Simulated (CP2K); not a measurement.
## TiAu: 6 runs along one coordinate

System: TiAu (2 atoms in the cell).
Method: Kohn-Sham DFT of a periodic cell, PBEsol, GTH-PBE with UZH-TZVP basis, no spin polarisation (CP2K 2026.2).

The 6 runs differ only in the geometry, by an even scaling of the cell at fixed fractional positions. The structure derives from an entry of the Crystallography Open Database.

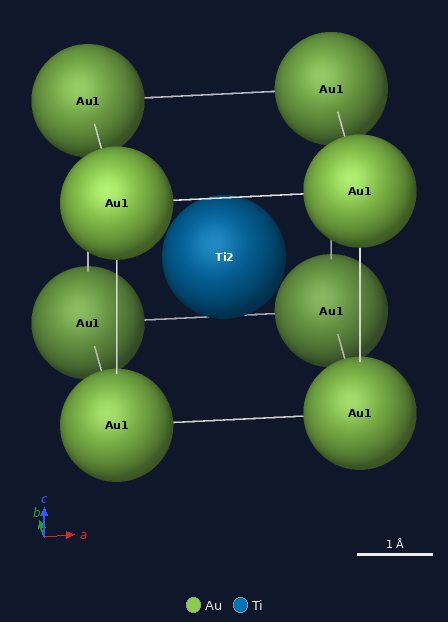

Figure 1. The structure of run 4 (spheres-only view of the cell of the calculation, seen at an oblique angle; atoms are numbered from 1 in the order of the input). An atom can appear more than once, as a periodic image.

## Input of run 4
```
&GLOBAL
  PROJECT tiau_eos
  RUN_TYPE ENERGY_FORCE
  PRINT_LEVEL LOW
&END GLOBAL
&FORCE_EVAL
  METHOD QS
  STRESS_TENSOR ANALYTICAL
  &DFT
    BASIS_SET_FILE_NAME BASIS_MOLOPT_UZH
    POTENTIAL_FILE_NAME POTENTIAL_UZH
    WFN_RESTART_FILE_NAME previous-RESTART.kp
    &MGRID
      CUTOFF 500
      REL_CUTOFF 60
      NGRIDS 5
    &END MGRID
    &QS
      METHOD GPW
      EPS_DEFAULT 1.0E-10
    &END QS
    &KPOINTS
      SCHEME MONKHORST-PACK 8 8 8
      GAMMA_CENTERED T
      SYMMETRY T
      SYMMETRY_BACKEND SPGLIB
    &END KPOINTS
    &SCF
      SCF_GUESS RESTART
      EPS_SCF 1.0E-6
      MAX_SCF 100
      ADDED_MOS 16
      CHOLESKY OFF
      EPS_EIGVAL 1.0E-7
      &DIAGONALIZATION ON
        ALGORITHM STANDARD
      &END DIAGONALIZATION
      &MIXING ON
        METHOD BROYDEN_MIXING
        ALPHA 0.4
        BETA 1.5
        NBUFFER 8
      &END MIXING
      &SMEAR ON
        METHOD FERMI_DIRAC
        ELECTRONIC_TEMPERATURE 580.23
      &END SMEAR
    &END SCF
    &XC
      &XC_FUNCTIONAL
        &GGA_X_PBE_SOL
        &END GGA_X_PBE_SOL
        &GGA_C_PBE_SOL
        &END GGA_C_PBE_SOL
      &END XC_FUNCTIONAL
    &END XC
    &PRINT
      &KPOINTS ON
      &END KPOINTS
      &MULLIKEN ON
      &END MULLIKEN
      &MO ON
        ENERGIES T
        OCCUPATION_NUMBERS T
        &EACH
          QS_SCF 0
        &END EACH
        ADD_LAST NUMERIC
      &END MO
    &END PRINT
  &END DFT
  &SUBSYS
    &CELL
      A 3.2755502969 0.0000000000 0.0000000000
      B 0.0000000000 3.2755502969 0.0000000000
      C 0.0000000000 0.0000000000 3.2755502969
      PERIODIC XYZ
    &END CELL
    &COORD
      SCALED
      Au  0.0000000000 0.0000000000 0.0000000000
      Ti  0.5000000000 0.5000000000 0.5000000000
    &END COORD
    &KIND Au
      BASIS_SET TZVP-MOLOPT-PBE-GTH-q11
      POTENTIAL GTH-PBE-q11
    &END KIND
    &KIND Ti
      BASIS_SET TZVP-MOLOPT-PBE-GTH-q12
      POTENTIAL GTH-PBE-q12
    &END KIND
    &PRINT
      &ATOMIC_COORDINATES ON
      &END ATOMIC_COORDINATES
      &CELL ON
      &END CELL
    &END PRINT
  &END SUBSYS
  &PRINT
    &FORCES ON
    &END FORCES
    &STRESS_TENSOR ON
    &END STRESS_TENSOR
  &END PRINT
&END FORCE_EVAL
```

Command:
```bash
OMP_NUM_THREADS=1 cp2k.psmp -i tiau_eos.inp -o tiau_eos.out
```

Lattice vectors (Å) and fractional positions of run 4:
```
   3.275550    0.000000    0.000000
   0.000000    3.275550    0.000000
   0.000000    0.000000    3.275550
Au  0.000000  0.000000  0.000000
Ti  0.500000  0.500000  0.500000
```

Run 3 differs from it as follows:
```diff
-      A 3.2755502969 0.0000000000 0.0000000000
-      B 0.0000000000 3.2755502969 0.0000000000
-      C 0.0000000000 0.0000000000 3.2755502969
+      A 3.2321604158 0.0000000000 0.0000000000
+      B 0.0000000000 3.2321604158 0.0000000000
+      C 0.0000000000 0.0000000000 3.2321604158
```

## Results, with one run withheld

| run | volume per atom (Å³) | free energy per atom, from the lowest run given (meV) | pressure (GPa) |
| --- | --- | --- | --- |
| 1 | 16.194 | 13.32 | 8.18 |
| 2 | 16.538 | 0.00 | 4.29 |
| 3 | 16.883 | ? | ? |
| 4 | 17.572 | 4.04 | −5.00 |
| 5 | 17.917 | 17.46 | −7.43 |
| 6 | 18.261 | 35.80 | −9.59 |

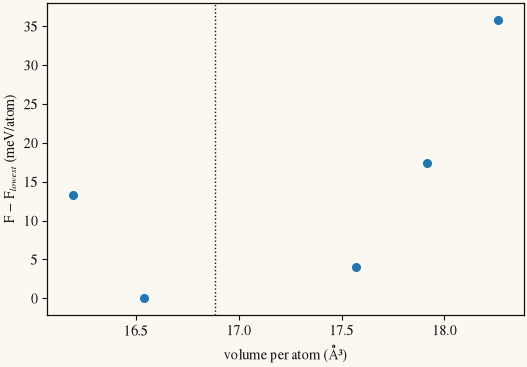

Figure 2. Free energy per atom of the runs given; the dotted line marks run 3.

Fit the runs given and predict run 3.

A cubic polynomial in V^(−2/3) (the Birch–Murnaghan form), fitted to the 5 runs given, misses them by at most 0.01 meV per atom. With x = V^(−2/3) − 0.14970 Å⁻², it reads F = −3.2582 − 2777.3 x + 8.0016e+05 x² + 2.1351e+06 x³ (meV per atom). At run 3 it gives −5.43 meV per atom, and the run itself gives −5.42. The slope of the fit gives a pressure −dF/dV of 0.82 GPa there, and the run prints 0.82 GPa. The fit has its minimum at 16.971 Å³ per atom, where V d²F/dV² gives 156 GPa: the bulk modulus at this level, since symmetry fixes the shape and the positions.

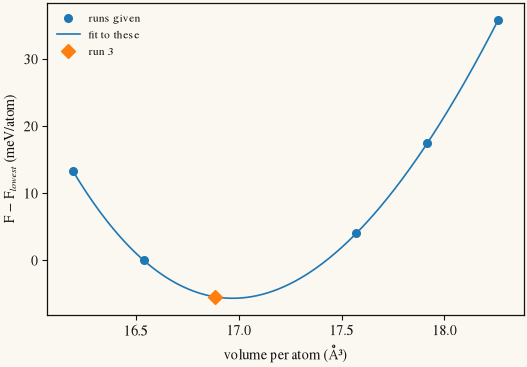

Figure 3. The fit and the withheld run.

## Some lines of the output (run 3)
```
[...]
 CELL| Volume [angstrom^3]:                                            33.765930
 CELL_REF| Volume [angstrom^3]:                                        33.765930
                        Smear method:                                FERMI_DIRAC
  Step     Update method      Time    Convergence         Total energy    Change
  Fermi energy:                                                 0.41783356967181
  Total energy:                                               -91.08170807520403
  Total energy (extrapolated to T->0):                        -91.08111491858013
 MO| E(Fermi):            0.417834 a.u.         11.369830 eV
```

Notes: Spin–orbit coupling is left out, which matters for Au.

Cost: 6 timed runs behind this (PBEsol single point; inputs of 2 atoms) needed 63 to 91 s of wall time each (median 89 s), on one thread of Arm Neoverse V2. The hosts were shared with other jobs.
